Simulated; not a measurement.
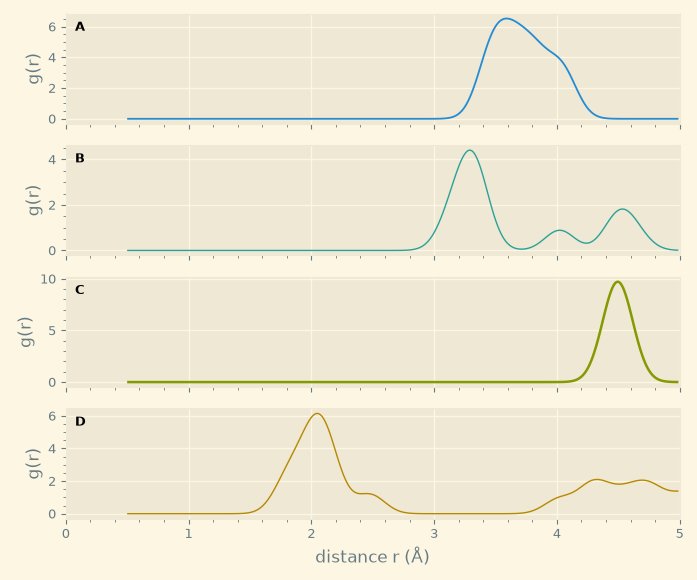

Calculated partial radial distribution functions of CsNb₂BiO₇, each distance broadened by a Gaussian of σ = 0.12 Å. It is based on the input geometry of an electronic-structure calculation (not necessarily at equilibrium).

```xyz
22
Lattice="11.8957 0.0000 0.0000 0.0000 5.6009 0.0000 0.0000 0.0000 5.6993" Properties=species:S:1:pos:R:3 pbc="T T T"
Cs    5.9479    1.4404    1.4125
Cs    5.9479    4.1606    4.2621
Nb    9.4520    1.3785    4.2936
Nb    2.4437    4.2224    1.4440
Nb    9.4520    4.2224    1.4440
Nb    2.4437    1.3785    4.2936
Bi    0.0000    1.5417    1.0675
Bi    0.0000    4.0593    3.9171
O     9.7102    2.4921    0.4238
O    10.0337    5.4186    5.6231
O     4.2698    4.3590    1.4239
O     1.8620    5.4186    5.6231
O     1.8620    0.1824    2.7735
O     0.0000    3.7781    1.6726
O     7.6259    1.2419    4.2735
O     9.7102    3.1088    3.2734
O     0.0000    1.8228    4.5222
O     2.1855    3.1088    3.2734
O     7.6259    4.3590    1.4239
O     4.2698    1.2419    4.2735
O     2.1855    2.4921    0.4238
O    10.0337    0.1824    2.7735
```

The panels are unlabelled. Name the pair for each.

panel A is Nb–Bi (first distance 3.48 Å); panel B is Cs–O (first distance 3.16 Å); panel C is Cs–Nb (first distance 4.47–4.50 Å); panel D is Nb–O (first distance 1.83 Å).

Give the first two coordination shells of each pair (distances closer than 0.12 Å counted as one shell; neighbours averaged over all atoms of the first element).

```json
{"pair": "Nb–Bi", "first shell (Å)": "3.48", "neighbours in it": "1 Bi per Nb", "second shell (Å)": "3.65", "neighbours in the second": "1"}
{"pair": "Cs–O", "first shell (Å)": "3.16", "neighbours in it": "2 O per Cs", "second shell (Å)": "3.30–3.37", "neighbours in the second": "6"}
{"pair": "Cs–Nb", "first shell (Å)": "4.47–4.54", "neighbours in it": "8 Nb per Cs", "second shell (Å)": "beyond the range", "neighbours in the second": "–"}
{"pair": "Nb–O", "first shell (Å)": "1.83", "neighbours in it": "1 O per Nb", "second shell (Å)": "2.02–2.16", "neighbours in the second": "4"}
```

The LDA dynamics run behind this (22 atoms in its input) needed 8.9 min on 2 threads of Arm Neoverse V2. Command: `dft run input.yaml --threads 2 --pin off --max-ram 5120MiB --backend cpu --events-out ev --progress --plain --runs-dir out`. The host was shared with other jobs. The program was a development build.
